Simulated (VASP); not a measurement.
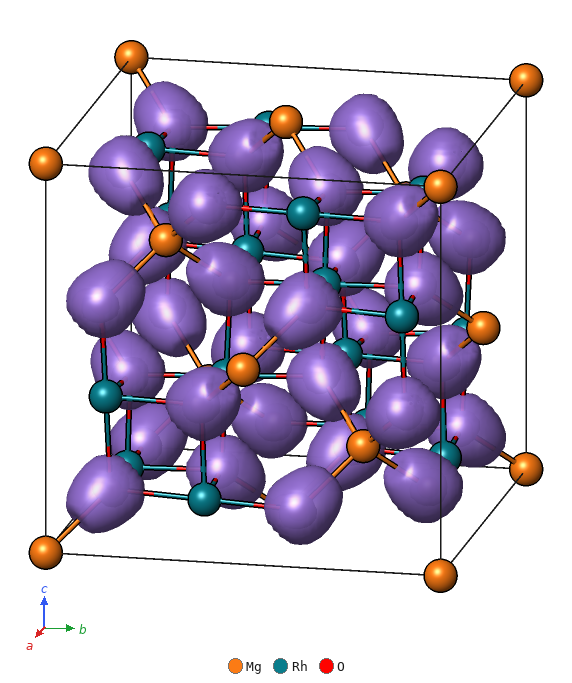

*MgRh₂O₄. Isosurface of the electron localisation function at 0.75 (purple), seen slightly off an axis. Only the valence region is drawn (cores and ρ < 0.01 e/Å³ removed). Sticks mark near contacts.*

Space group Fd-3m; computed pressure about 6 GPa in this cell.

All numbers below come from VASP 6.6.1, Kohn-Sham DFT of a periodic cell, PBE, VASP PAW PBE potentials, recommended.

In a PAW calculation such maps are meaningful between the atoms, not at the nuclei.

Q: Describe the localisation domains.

A: The ELF exceeds this value in 32 regions wrapped around O (the valence shell of each), counted in one cell of 56 atoms. Regions shared between cells count once. Profiles from the grid: Mg–O (1.99 Å): the ELF peaks at about 0.90 in the valence shell of O, 0.7 Å from its nucleus, and falls to about 0.60 next to Mg: a closed-shell, largely ionic contact. Rh–O (2.05 Å): the ELF peaks at about 0.85 in the valence shell of O, 0.6 Å from its nucleus, and is about 0.20 at the midpoint.

The PBE single point behind this (14 atoms in its input) took 75 s on one MPI rank of Intel Xeon 6975P-C (Granite Rapids). Command: `mpirun -np 1 vasp_std > vasp.out`. The host was shared with other jobs, which can slow a run.
